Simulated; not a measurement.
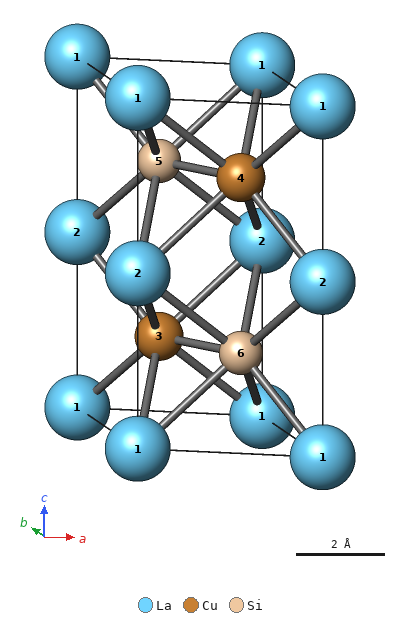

*The structure (ball-and-stick view of the cell of the calculation, seen slightly off an axis; atoms are numbered from 1 in the order of the input).*

Near neighbours in the crystal (not all of them lie inside the picture): La has 6 Cu at 3.25 Å and 6 Si at 3.25 Å; Cu has 6 La at 3.25 Å and 3 Si at 2.50 Å; Si has 3 Cu at 2.50 Å and 6 La at 3.25 Å.

Run report: LaCuSi, single-point calculation

LaCuSi (P6₃/mmc, 6 atoms in the cell), computed with DFT with PBEsol, PAW plane waves, no spin polarisation.

The structure derives from an entry of the Crystallography Open Database. Figures and captions count atoms from 1; the log counts them from 0 in places.

The input:
```yaml
crystal:
  lattice:
    - [4.334756, 0.0, 0.0]
    - [-2.167378, 3.75401, 0.0]
    - [0.0, 0.0, 8.287362]
  atoms:
    - { symbol: La, position: [0.0, 0.0, 0.0] }
    - { symbol: La, position: [0.0, 0.0, 0.5] }
    - { symbol: Cu, position: [0.3333, 0.6667, 0.25] }
    - { symbol: Cu, position: [0.6666, 0.3333, 0.75] }
    - { symbol: Si, position: [0.3333, 0.6667, 0.75] }
    - { symbol: Si, position: [0.6666, 0.3333, 0.25] }
  symmetry: { tolerance: 0.0003 }
kpoints:
  mp_grid: { grid: [5, 5, 2], shift: [0, 0, 0] }
magnetization:
  spin_polarized: false
scf:
  occupations: { method: gaussian, width: 0.0232 }
hamiltonian:
  pseudopotentials: { kind: paw }
  xc: pbesol
basis:
  ecutwfc: 420
output:
  forces: true
  stress: true
  eigenvalues: true
```

Machine: 1 thread of an Arm (aarch64) CPU, shared host.

Command:
```bash
dft run input.yaml --threads 1 --pin off --max-ram 2560MiB --backend cpu --events-out ev --progress --plain --runs-dir out
```

The program's output:
```
Warning: the atoms were moved onto the symmetric positions of the space group found under crystal.symmetry.tolerance 3.0e-4 (fractional; no operation is sought that the atoms, as they stand in a round, miss by more than twice it, and no atom is moved by as much as it), and the run uses the moved positions. Before a round's move an operation carried an atom to 2.89e-4 Å from where it should land, the largest such distance. Atom 2 (counting from 0) moved farthest, by 2.50e-4 Å; the longest move in fractions of the cell, of whichever atom, is 0.24 of the tolerance, in 1 round. To run the atoms as typed, lower crystal.symmetry.tolerance until the operations that they miss are no longer found, or set crystal.symmetry.detect: false (a key that needs symmetry detection or time reversal refuses this as the deck is read). The positions used, in the order of the run's atom list: position: [-1.849919956803392e-17, 0.0, 0.0]; position: [-1.849919956803392e-17, 0.0, 0.5]; position: [0.3333333333333333, 0.6666666666666666, 0.25]; position: [0.6666666666666666, 0.3333333333333333, 0.75]; position: [0.3333333333333333, 0.6666666666666666, 0.75]; position: [0.6666666666666666, 0.3333333333333333, 0.25]; The lattice was moved too: crystal.lattice keeps the space group found at crystal.symmetry.tolerance 3.0e-4 only nearly: the operation that it misses by the most changes a squared length by the fraction 5.47e-7. The run uses the lattice that is a stretch of the typed one, with no rotation, onto the one that keeps every operation to a double's rounding (on a very oblique basis the stretch itself rounds by more); the deck's lattice vector that moved farthest moved by 6.84e-7 Å. To run the lattice as typed, set crystal.symmetry.tolerance under 5.46e-7, the least fraction by which an operation that the lattice misses changes a squared length (the same key also sets how far an atom may lie from its image, so lowering it can lose operations that the atoms keep only within it), or set crystal.symmetry.detect: false, as for the atoms. crystal.lattice made exact, in Å and degrees: [[4.334756684040601, 0.0, 0.0], [-2.1673783420203003, 3.7540094076035557, 0.0], [0.0, 0.0, 8.287362]]. Pasted over the deck's crystal.lattice, beside positions in fractional coordinates, it runs the same cell (given as lengths and angles, that cell in the form's own orientation, a rigid turn of the misfit's size from the one run here, for which a checkpoint.post_process_only pass over this run's state can be refused: where this run relaxes nothing, give such a pass this deck's own crystal.lattice, as typed; behind a relaxation, as crystal.lattice, the state's own cell, identity.cell in its checkpoint.json), and a matrix so pasted ends this notice, except on a very skew basis of the lattice, where the rounding of the pasted numbers themselves can read as a misfit: the cell is then moved again, and that move is told again. The lattice as run is in this notice's lattice.as_run_ang field (Run.prep()["deck_notices"] in Python, the deck_notice line of an events file, deck_notices of dft run --dry-run=json, or deck_notices in record.json in the deck's checkpoint.write directory).
Engine: dft, aarch64-unknown-linux-gnu
Pseudopotentials: kind: paw
Pseudopotential: La, paw, valence charge 11, recommended cutoff 420 eV (normal), La.paw
Pseudopotential: Cu, paw, valence charge 19, recommended cutoff 420 eV (normal), Cu.paw
Pseudopotential: Si, paw, valence charge 4, recommended cutoff 420 eV (normal), Si.paw
Functional definition: PBEsol
  exchange = pbesol_x
  correlation = pbesol_c
Crystal: 6 atoms, lattice volume = 134.858 Å³
Basis set: ecut = 420 eV, 2661 PW (Γ), exchange–correlation on 60×60×120 points (8 copies of the dense FFT grid, shifted against one another)
Bands: 41, of which v1, the nominal top of the filled ones, is band 34 counted from 1 (33 counted from 0)
Symmetry: 24 space group operations
Space group: P63/mmc (ITA 194), of the structure as read, at distance tolerance 1.5e-3 Å
k-points: 10 of 50
Non-local potential: La, projectors of the file, l = 0: 3, l = 1: 2, l = 2: 2, l = 3: 3
Non-local potential: Cu, projectors of the file, l = 0: 3, l = 1: 2, l = 2: 3, l = 3: 1
Non-local potential: Si, projectors of the file, l = 0: 2, l = 1: 2, l = 2: 2
PAW form: soft (Blöchl's): semilocal exchange-correlation on the pseudo side does not see the compensation charge
PAW frozen core: La, regenerated for the run's functional, and the local potential with it (the file was generated under x = pbe(κ = 0.804, μ = 0.2195149727645171), c = pbe(β = 0.06672455060314922))
PAW frozen core: Cu, regenerated for the run's functional, and the local potential with it (the file was generated under x = pbe(κ = 0.804, μ = 0.2195149727645171), c = pbe(β = 0.06672455060314922))
PAW frozen core: Si, regenerated for the run's functional, and the local potential with it (the file was generated under x = pbe(κ = 0.804, μ = 0.2195149727645171), c = pbe(β = 0.06672455060314922))
PAW one-centre angular grid: La, 590 points (default); XC on 64 Gauss nodes
PAW one-centre angular grid: Cu, 590 points (default); XC on 64 Gauss nodes
PAW one-centre angular grid: Si, 110 points (default); XC on 64 Gauss nodes
Initial density: superposition of atomic densities (neutral atoms: chi_scale 0, normalization atom), corrected by the library's trained network
Initial wavefunctions: pseudopotential atomic-orbital guess
Functional: x = pbesol(κ = 0.804, μ = 0.12345679012345678), c = pbesol(β = 0.046)
SCF iter   1: F=—  HF=-26746.536133 eV  |F-HF|=—  |Δ(HF+E_count)|=         —  Δρ=5.81e-3  dr2=3.14e-2  ethr=1.77e-3  ⟨swp⟩=7.8  Hψ=1744  notcnv=0
preconditioner: auto → Resta (q_TF=auto, 2.434 Å⁻¹)  ε∞=9.1  [insulator: Δε(μ)=0.076 eV  Ē_g=7.797 eV  σ=0.023 eV  W_gap=0.74  n_scr=36 (ndim 8)  ℏωp=22.2 eV  f_vac=0.000  D(μ)=3.10/eV (n_scr^D=22)  ε∞_Penn≈9.1]
SCF iter   2: F=—  HF=-26746.530763 eV  |F-HF|=—  |Δ(HF+E_count)|=   5.37e-3  Δρ=1.85e-3  dr2=8.38e-3  ethr=4.61e-5  ⟨swp⟩=2.7  Hψ=876  notcnv=0  defer=25
SCF iter   3: F=—  HF=-26746.529148 eV  |F-HF|=—  |Δ(HF+E_count)|=   1.62e-3  Δρ=1.37e-3  dr2=3.35e-3  ethr=1.23e-5  ⟨swp⟩=2.0  Hψ=570  notcnv=0  defer=15
automatic band count: iteration 3 solves 40 bands in place of 41: the levels show a gap, and the empty bands left out lie too high to hold charge; the band table lists the bands solved (type scf.n_extra_bands for more)
SCF iter   4: F=—  HF=-26746.528117 eV  |F-HF|=—  |Δ(HF+E_count)|=   1.03e-3  Δρ=4.32e-4  dr2=1.55e-4  ethr=4.93e-6  ⟨swp⟩=2.5  Hψ=656  notcnv=0  defer=15
SCF iter   5: F=—  HF=-26746.528089 eV  |F-HF|=—  |Δ(HF+E_count)|=   2.82e-5  Δρ=6.39e-5  dr2=1.22e-5  ethr=2.28e-7  ⟨swp⟩=2.0  Hψ=719  notcnv=0  defer=15
SCF iter   6: F=—  HF=-26746.528104 eV  |F-HF|=—  |Δ(HF+E_count)|=   1.42e-5  Δρ=1.24e-5  dr2=3.45e-7  ethr=1.80e-8  ⟨swp⟩=2.2  Hψ=598  notcnv=0  defer=15
SCF iter   7: F=—  HF=-26746.528103 eV  |F-HF|=—  |Δ(HF+E_count)|=   6.51e-8  Δρ=1.06e-5  dr2=1.11e-7  ethr=1.47e-10  ⟨swp⟩=11.6  Hψ=2037  notcnv=0
SCF iter   8: F=-26746.528103 eV  HF=-26746.528103 eV  |F-HF|=6.81e-9  |Δ(HF+E_count)|=   1.06e-8  Δρ=1.85e-6  dr2=2.58e-9  ethr=1.47e-10  ⟨swp⟩=4.2  Hψ=1289  notcnv=0
SCF 1 converged in 8 iterations: F = -26746.528103 eV  dr2 = 2.58e-9
  greatest PAW one-centre occupation: 1.000 electrons in one spin orbital (limit 2), on the Cu atom at site 3 (counted from 0), in its partial waves of l = 0
```

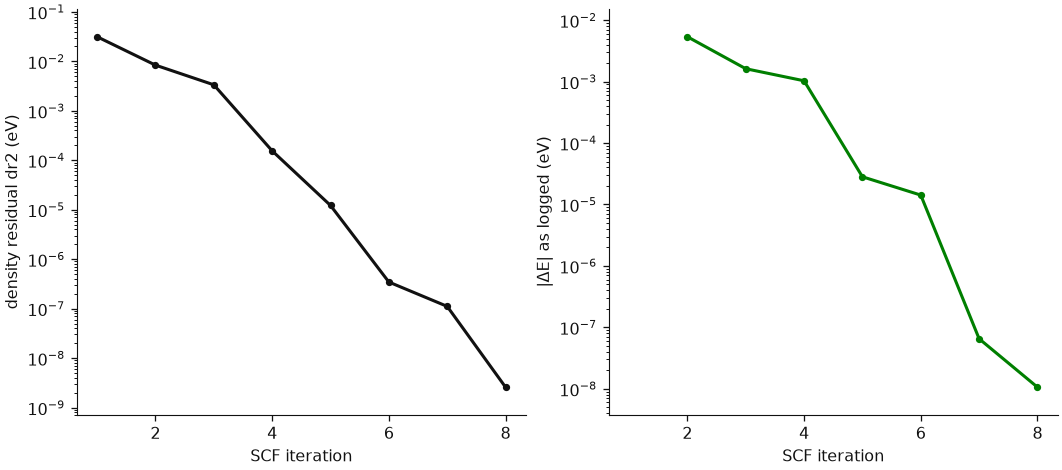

*Convergence of the self-consistent field: density residual dr2 and size of the energy change against the SCF iteration.*

The residual falls at every step.

```
SCF converged after 8 iterations
Free energy (F): -26746.528103 eV
Harris-Foulkes:  -26746.528103 eV  (|F-HF|=6.81e-9)
Internal energy: -26746.527243 eV  (E = F + TS)
E sigma→0 (E₀):  -26746.527673 eV
Entropy (-TS):   -0.000861 eV (-0.143 meV/atom)
Fermi energy:    10.570541 eV
--- Per-component energies (eV) ---
  E_band       = -1004.159111
  E_kinetic    = 1058.125071
  E_local      = -12259.530879  (includes V_loc(G=0)·N_el)
  E_nonlocal   = 1025.376006
  E_hartree    = 5409.329098
  E_xc         = -561.388116
  E_vxc        = -615.274517  (∫ρ·V_xc dr)
  E_paw        = -14906.373397  (= ΣΔE_a)
  E_vpaw       = -1031.518656  (= ΣTr[D̂ρ^β])
  E_aug_tail   = 0.000562  (compensation charges beyond the density's cutoff)
  E_ewald      = -6512.880133
  E_core_change = 0.814545  (= ΣΔE_core)
  E_smearing   = -0.000861  (= −TS)
  E_closure    = 0.000000  (closes the sum)
  Σ components = -26746.528103   (vs F -26746.528103, Δ=0.00e0)
--- Forces (eV/Å), atoms counted from 1 ---
  atom   1  La     0.00000000     0.00000000     0.00000000
  atom   2  La    -0.00000000     0.00000000    -0.00000000
  atom   3  Cu     0.00000000    -0.00000000     0.00000000
  atom   4  Cu     0.00000000     0.00000000     0.00000000
  atom   5  Si    -0.00000000    -0.00000000     0.00000000
  atom   6  Si    -0.00000000     0.00000000     0.00000000
  max |Σ_I F_I| component: 7.40e-17 eV/Å
--- Stress (GPa, compression-positive) ---
       -7.102987       0.000000       0.000000
       -0.000000      -7.102987       0.000000
        0.000000       0.000000      -5.360694
  P = ⅓ Tr σ = -6.5222 GPa (-65.222 kbar)
--- Band table (eV; the first three rows and the last of 10) ---
  k-point 0: bands = ["-101.8528", "-101.8528", "-59.3779", "-59.3779", "-59.3779", "-59.3779", "-59.3544", "-59.3544", "-21.8831", "-21.8601", "-5.9262", "-5.4703", "-5.4471", "-5.4471", "-5.4052", "-5.4052", "2.0929", "3.3866", "6.9270", "6.9270", "7.1807", "7.1839", "7.1839", "7.3931", "7.5336", "7.5336", "7.7295", "7.7295", "7.8548", "10.1592", "10.1592", "10.6752", "10.7335", "11.2818", "11.2818", "11.6445", "11.7647", "11.7647", "12.2983", "12.2983"]
  k-point 1: bands = ["-101.8528", "-101.8528", "-59.3779", "-59.3779", "-59.3779", "-59.3779", "-59.3544", "-59.3544", "-21.8717", "-21.8717", "-5.7077", "-5.7077", "-5.4263", "-5.4263", "-5.4263", "-5.4263", "2.6769", "2.6769", "7.0560", "7.0560", "7.0560", "7.0560", "7.3610", "7.3610", "7.6226", "7.6226", "7.6226", "7.6226", "8.9438", "8.9438", "10.5815", "10.5815", "10.5815", "10.5815", "11.5332", "11.5332", "12.2316", "12.2316", "12.2316", "12.2316"]
  k-point 2: bands = ["-101.8528", "-101.8528", "-59.3779", "-59.3779", "-59.3779", "-59.3779", "-59.3544", "-59.3544", "-21.8746", "-21.8522", "-5.8799", "-5.5899", "-5.5243", "-5.4761", "-5.4527", "-5.4328", "2.5556", "3.3483", "6.9740", "7.0086", "7.0716", "7.2899", "7.3009", "7.5205", "7.5381", "7.5695", "7.7138", "7.8027", "8.2193", "8.8222", "9.4501", "10.0158", "10.1543", "10.2107", "10.8205", "11.5661", "12.1312", "12.3601", "12.4836", "12.5156"]
  k-point 9: bands = ["-101.8528", "-101.8528", "-59.3779", "-59.3779", "-59.3779", "-59.3779", "-59.3544", "-59.3544", "-21.8459", "-21.8459", "-5.7461", "-5.7461", "-5.6038", "-5.6038", "-5.5877", "-5.5877", "3.6632", "3.6632", "6.4827", "6.4827", "7.3804", "7.3804", "7.5460", "7.5460", "7.6392", "7.6392", "7.7258", "7.7258", "7.8575", "7.8575", "8.7656", "8.7656", "9.9740", "9.9740", "10.8724", "10.8724", "12.4141", "12.4141", "12.5901", "12.5901"]
```

Results in brief:

| quantity | value |
| --- | --- |
| outcome | converged |
| space group (tolerance 0.01 Å) | P6₃/mmc (194) |
| electrons treated | 68 |
| free energy | −26746.5281 eV |
| Fermi energy | 10.571 eV |
| pressure | −6.52 GPa |
| largest force (length of the vector) | under 0.001 eV/Å |
| wall time | 5 s |
| peak memory | 0.41 GiB |

Warnings of the run: the structure was made exactly symmetric. The cell is under a tension of 6.5 GPa at this level, so it is not at its equilibrium volume.
